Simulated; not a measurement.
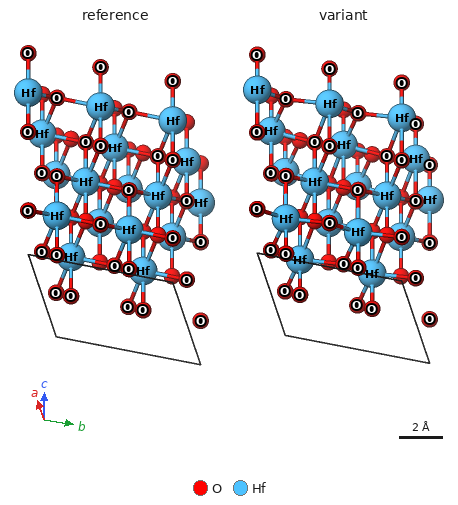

Left: a (1 1 1) slab of HfO2 as cut from the relaxed bulk. Right: the same structure after one change, at the same scale. A ball-and-stick model of the 2 × 2 repeat of the cell, outlined in the plane, without the vacuum, seen from a free direction.

The calculation used DFT PBE, scalar-relativistic, plane waves, PAW. Settings: plane-wave cutoff 420 eV; occupations gaussian; no spin polarisation. The k-mesh is chosen for each cell (8×8×8, 9×9×1). Smearing widths differ between the runs.

The atoms of the slab are relaxed at the bulk's in-plane cell.

How do the computed properties respond?

The slab isn't stoichiometric; relaxing it gains 0.468 J/m². The top spacing, between the O and O planes, goes from 1.47 to 1.47 Å (0.0 %), the bottom one (O to O) from 1.47 to 1.47 Å (0.0 %). The cell stays as it was. The largest moves relative to the layer's centre, 0.15 Å, are those of Hf atoms. Largest moves by element: Hf 0.15 Å, O 0.08 Å. Some distances before and after: Hf–O 2.207 → 1.973 to 2.385 Å.

Wall times with 11 atoms in the input, where recorded: PBE single point, 40 s; PBE relaxation, 2.8 min. They ran on one thread of virtual AMD Turin (Zen 5). This isn't a like-for-like benchmark. The hosts were shared with other jobs. The program was a development build.
